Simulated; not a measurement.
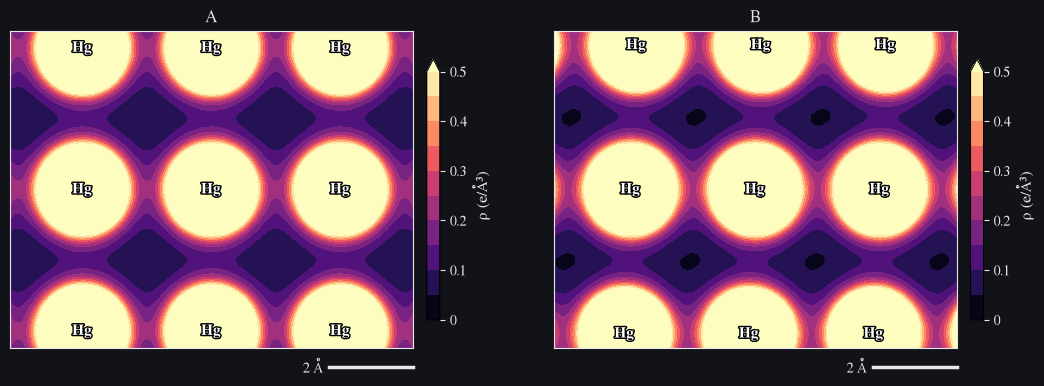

Hg. The valence pseudo-density of two cells that differ in size and shape, on the (110) plane of each (indices in the axes of the calculation cell), at one length scale and on one colour scale; one has 21.7 and the other 22.9 Å³ an atom.

All numbers below come from an electronic-structure code, DFT PBE, scalar-relativistic, plane waves, PAW.

In a PAW calculation such maps are meaningful between the atoms, not at the nuclei.

Question: Which is the denser cell? Describe the effect of the change.

Answer: Panel A is the smaller cell, by 5 % in volume. From the larger cell to the smaller, one Hg–Hg contact goes from 2.97 to 3.07 Å, and the density at its midpoint from 0.24 to 0.21 e/Å³; the pressure goes from 7 to 10 GPa.

Two timed runs behind this (PBE single point) needed 30 s of wall time each, on one thread (processor not recorded). The program was a development build.
